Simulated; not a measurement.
# Run report: C, geometry relaxation (part 1 of 3)

System: C (slab, 20 atoms in the cell).
Method: DFT PBEsol, scalar-relativistic, plane waves, PAW, no spin polarisation.

The structure derives from an entry of the Crystallography Open Database. It belongs to a series of runs on one base structure; here: (0 0 1) slab, atoms relaxed. Figures and captions count atoms from 1; the log counts them from 0 in places.

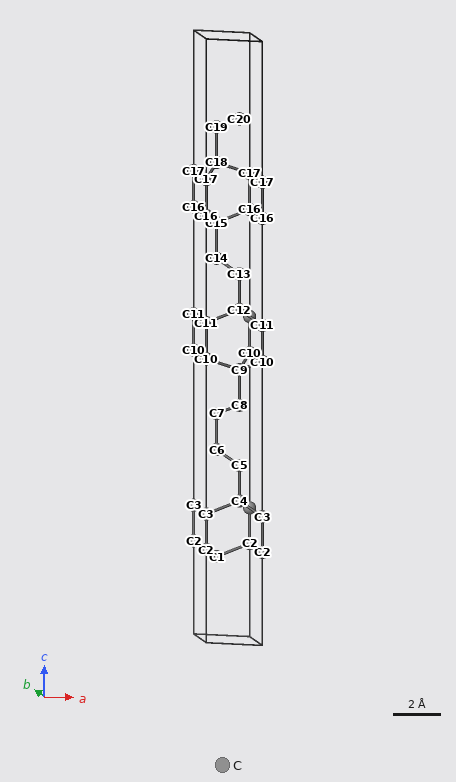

Fig. 1: The starting structure (ball-and-stick view of the cell of the calculation, with the vacuum cut short, seen slightly off an axis; atoms are numbered from 1 in the order of the input). An atom can appear more than once, as a periodic image.

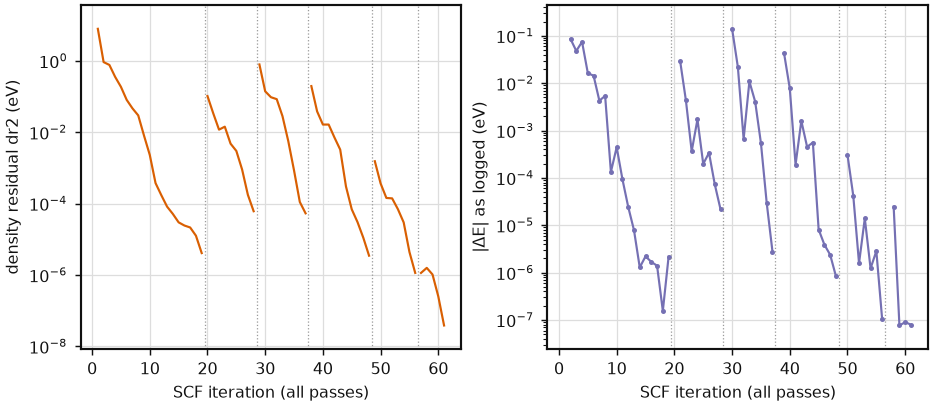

Fig. 2: Convergence of the self-consistent field: density residual dr2 and size of the energy change against the SCF iteration. The dotted lines part the SCF passes of the relaxation: geometry steps, rejected trials and re-solves on a re-selected basis. The 6 passes take 5 to 19 iterations each, 61 in all.

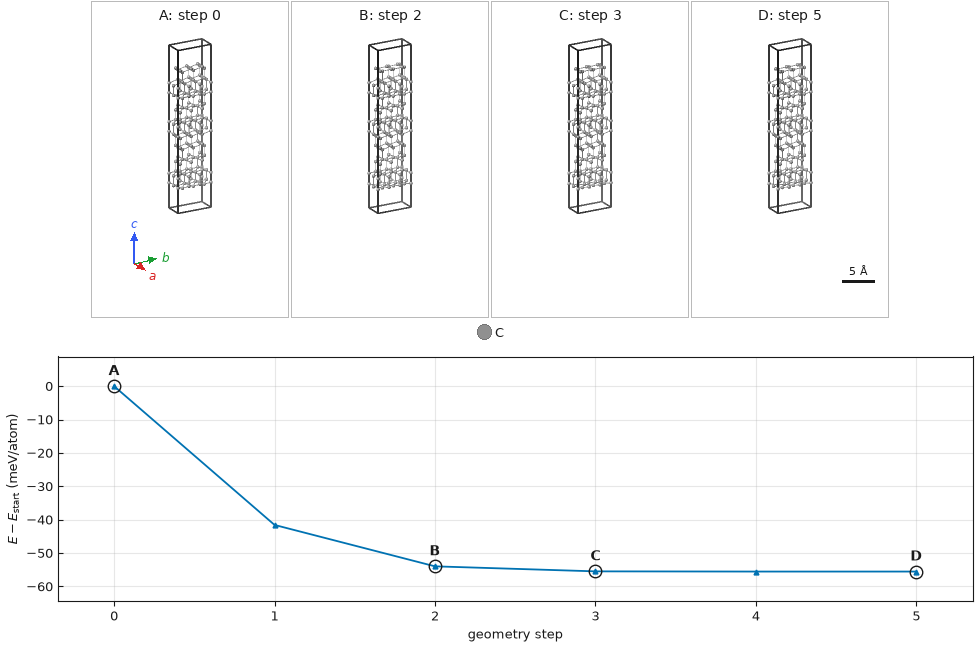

Fig. 3: Frames of the relaxation (ball-and-stick view of the 2 × 3 repeat of the cell, with the vacuum cut short, seen slightly off an axis) above the curves, on which the letters mark them (the first geometry is step 0 here and step 1 in the log).

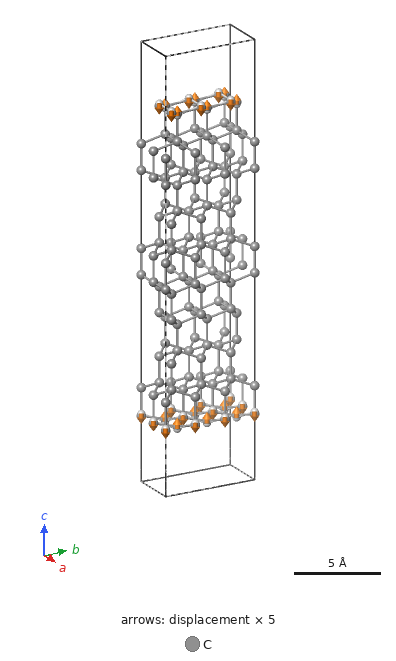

Fig. 4: Start (faint) and end (solid) with the displacements as orange arrows, magnified 5 times (ball-and-stick view of the 2 × 3 repeat of the cell, with the vacuum cut short, seen slightly off an axis). After 5 geometry steps the energy has fallen by 55.5 meV per atom. The largest force component goes from 4.8 to 0.01 eV/Å. The largest moves, 0.13 Å, are those of C1 and C20. The lattice vectors keep their values. Among the contacts that change: C18–C19 1.536 → 1.667 Å, C19–C20 1.537 → 1.471 Å, C16–C17 1.562 → 1.577 Å, C4–C5 1.537 → 1.552 Å. Among the angles that change: C1–C2–C3 109.7° → 100.3°, C2–C1–C2 109.3° → 116.9°. (Atoms are counted from 1 in the order of the input.)

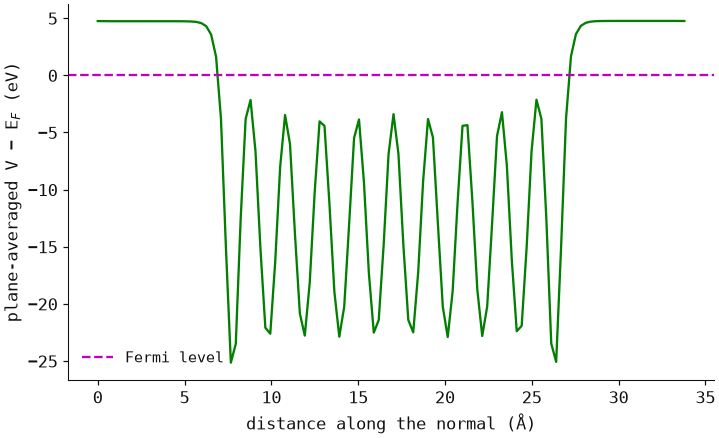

Fig. 5: Plane average of the electrostatic potential energy of an electron across the cell, from the Fermi level. The vacuum level lies 4.76 eV above the Fermi level on the upper side and 4.74 eV on the lower.

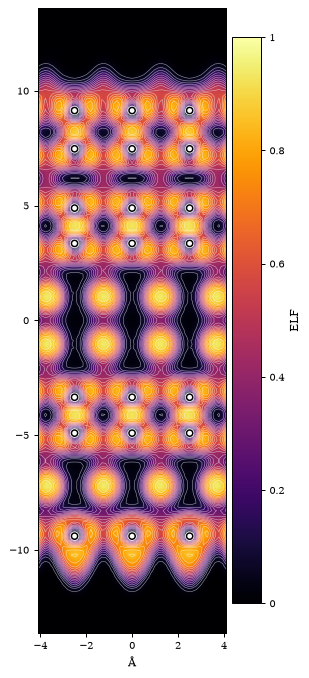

Fig. 6: ELF on the (11̄0) plane of the calculation cell, a cut from vacuum to vacuum. Circles mark the nuclei in the plane (C). The section cuts through C sites. C–C (1.54 Å): the ELF peaks at about 0.95 between the atoms (a shared electron pair). C–C (1.56 Å): the ELF peaks at about 0.95 between the atoms, which marks a shared electron pair. C–C (1.67 Å): the ELF peaks at about 0.90 between the atoms (a shared electron pair). The plotted fields are those of the smooth pseudo-waves, so they aren't physical inside the PAW spheres.

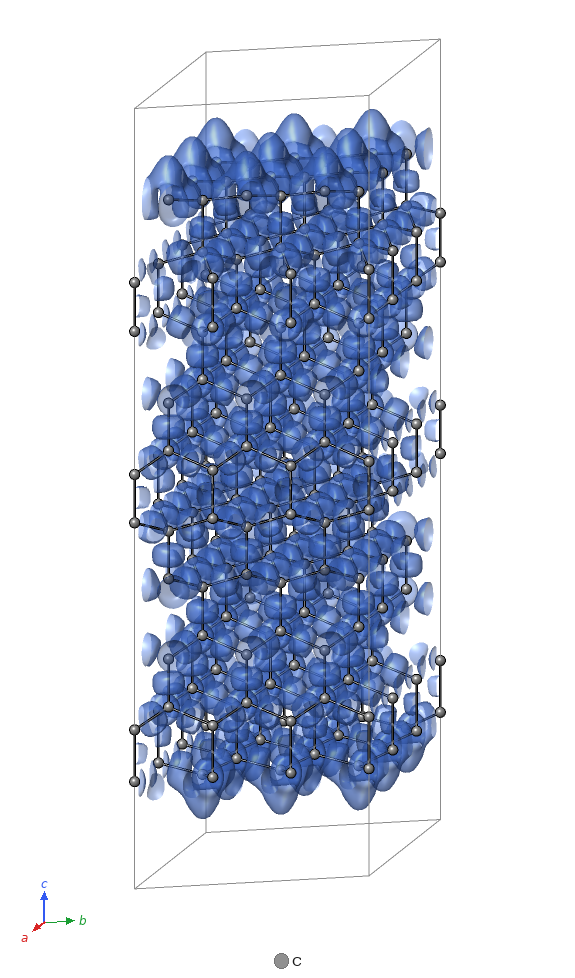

Fig. 7: Isosurface of the electron localisation function at 0.7 (blue), seen slightly off an axis. Core shells and regions of very low density are left out. Sticks mark near contacts. Along the contacts the grid gives the following. C–C (1.53 Å): the ELF peaks at about 0.95 between the atoms, which marks localised, shared-pair bonding.

The input and output of the run follow.

Input
```yaml
crystal:
  lattice:
    - [2.5068463374, 0.0, 0.0]
    - [-1.2534231687, 2.1709926116, 0.0]
    - [0.0, 0.0, 34.071592834]
  atoms:
    - { symbol: C, position: [0.3333333333, 0.6666666667, 0.2201247249] }
    - { symbol: C, position: [0.0, 0.0, 0.2352977179] }
    - { symbol: C, position: [0.0, 0.0, 0.2804227512] }
    - { symbol: C, position: [0.6666666667, 0.3333333333, 0.295504114] }
    - { symbol: C, position: [0.6666666667, 0.3333333333, 0.3406291472] }
    - { symbol: C, position: [0.3333333333, 0.6666666667, 0.3558021403] }
    - { symbol: C, position: [0.3333333333, 0.6666666667, 0.4016339824] }
    - { symbol: C, position: [0.6666666667, 0.3333333333, 0.416811764] }
    - { symbol: C, position: [0.6666666667, 0.3333333333, 0.4619062974] }
    - { symbol: C, position: [0.0, 0.0, 0.4770840789] }
    - { symbol: C, position: [0.0, 0.0, 0.5229159211] }
    - { symbol: C, position: [0.6666666667, 0.3333333333, 0.5380889141] }
    - { symbol: C, position: [0.6666666667, 0.3333333333, 0.5832139474] }
    - { symbol: C, position: [0.3333333333, 0.6666666667, 0.5982953102] }
    - { symbol: C, position: [0.3333333333, 0.6666666667, 0.6434203434] }
    - { symbol: C, position: [0.0, 0.0, 0.6585933364] }
    - { symbol: C, position: [0.0, 0.0, 0.7044251786] }
    - { symbol: C, position: [0.3333333333, 0.6666666667, 0.7196029601] }
    - { symbol: C, position: [0.3333333333, 0.6666666667, 0.7646974935] }
    - { symbol: C, position: [0.6666666667, 0.3333333333, 0.7798752751] }
basis:
  ecutwfc: 420
kpoints:
  mp_grid: { grid: [12, 12, 1] }
hamiltonian:
  xc: pbesol
scf:
  occupations: { method: gaussian, width: 0.05 }
output:
  forces: true
  eigenvalues: true
  write_density: true
  write_potential: true
  elf: true
  volumetric_format: npy
relax:
  adjacent_minimum: "off"
  f_tol: 0.02
  max_steps: 60
efield:
  axis: 3
  dipole_correction: true
  ramp_width: 0.04
```

Launched with:
```bash
dft run input.yaml --threads 2 --pin off --max-ram 5120MiB --backend cpu --events-out ev --progress --plain --runs-dir out
```

The program's output
```
Engine: dft, x86_64-unknown-linux-gnu
Pseudopotentials: kind: paw
Pseudopotential: C, paw, valence charge 4, recommended cutoff 420 eV (normal), C.paw
Functional definition: PBEsol
  exchange = pbesol_x
  correlation = pbesol_c
Crystal: 20 atoms, lattice volume = 185.429 Å³
Basis set: ecut = 420 eV, 3611 PW (Γ), exchange–correlation on 36×36×480 points (8 copies of the dense FFT grid, shifted against one another)
Bands: 60, of which v1, the nominal top of the filled ones, is band 40 counted from 1 (39 counted from 0)
Symmetry: 6 space group operations
Space group: P3m1 (ITA 156), of the structure as read, at distance tolerance 5.7e-5 Å
k-points: 19 of 144 (time reversal used)
Non-local potential: C, projectors of the file, l = 0: 2, l = 1: 2, l = 2: 1
PAW form: soft (Blöchl's): semilocal exchange-correlation on the pseudo side does not see the compensation charge
PAW frozen core: C, regenerated for the run's functional, and the local potential with it (the file was generated under x = pbe(κ = 0.804, μ = 0.2195149727645171), c = pbe(β = 0.06672455060314922))
PAW one-centre angular grid: C, 110 points (default); XC on 64 Gauss nodes
Initial density: superposition of atomic densities (neutral atoms: chi_scale 0, normalization atom), corrected by the library's trained network
Initial wavefunctions: pseudopotential atomic-orbital guess
Functional: x = pbesol(κ = 0.804, μ = 0.12345679012345678), c = pbesol(β = 0.046)
```

Cost: the PBEsol relaxation behind this (20 atoms in its input) took 45 s of wall time on 2 threads of Intel Xeon 6975P-C (Granite Rapids), with a peak memory of 0.58 GiB. The host was shared with other jobs. The program was a development build.
